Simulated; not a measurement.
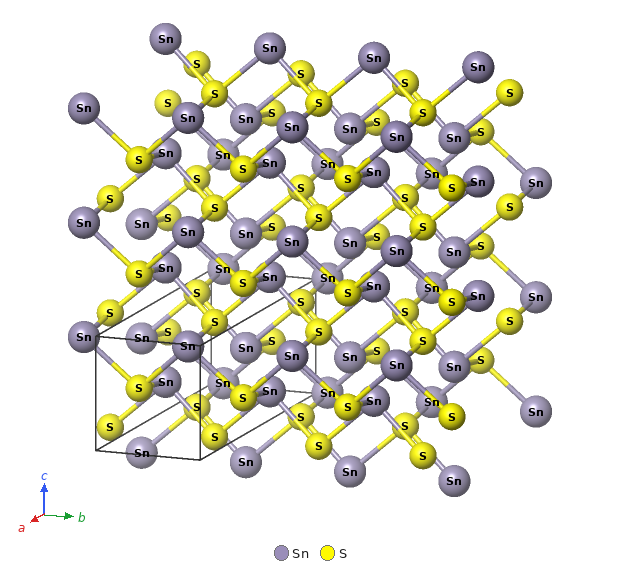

SnS (space group Pnma, No. 62): a calculation's input that goes back to an entry of the Crystallography Open Database (an earlier step may have relaxed or displaced it).

Bonds are taken as S–Sn below 3 Å. Atoms with one bond or none are removed and atoms with two bonds are replaced by edges, until no such atom is left.

What kind of net remains, and which atoms are its nodes?

A uninodal 3-connected, two-periodic (layers) net: Sn and S are 3-connected nodes.

Name the underlying net.

It is the hcb net, known from graphene.

How do the layers lie?

The layers lie parallel to (100).

How many nodes does the smallest cycle have?

Six.

Run time: the PBE single point behind this (16 atoms in its input) took 1.6 s (wall time) on 4 threads (processor not recorded). The program was a development build.
